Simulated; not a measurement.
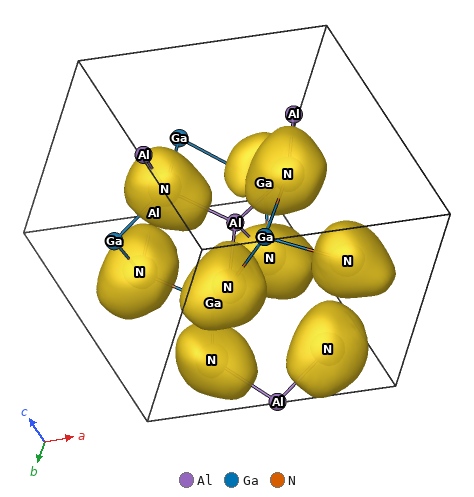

*Al$_{4}$Ga$_{5}$N$_{8}$ (cell with a defect). Isosurface of the electron localisation function at 0.65 (yellow), seen at an oblique angle. Core shells and regions of very low density are left out. Sticks mark near contacts.*

The SCF solution may not be the lowest one; the program warned that a starting moment wasn't kept; spin-polarised, but the moments vanished.

The calculation used an electronic-structure code, DFT PBE, scalar-relativistic, plane waves, PAW.

Core electrons are frozen (PAW), and the valence fields are smoothed inside the atomic spheres.

### Describe the localisation domains.

The ELF exceeds this value in eight regions on N in which the atom's valence shell and bonds are merged and one pocket between the atoms, centred on no nucleus (multi-centre or interstitial), counted in one cell of 17 atoms. Any copies at cell faces, edges or corners count once.

Values along some short contacts:
Al–N (1.80 Å): the ELF peaks at about 0.90 between the atoms. Ga–N (1.85 Å): the ELF peaks at about 0.80 in the valence shell of N, 0.6 Å from its nucleus, and is about 0.50 at the midpoint.

Timing: a run of the PBE relaxation behind this (17 atoms in its input) took 11 min of wall time on 4 threads of AMD EPYC 9R14 (Zen 4), with a peak memory of 0.91 GiB. Command: `dft run input.yaml --threads 4 --pin off --max-ram 8192MiB --backend cpu --events-out ev --progress --plain --runs-dir out`. The host was shared with other jobs. The program was a development build.
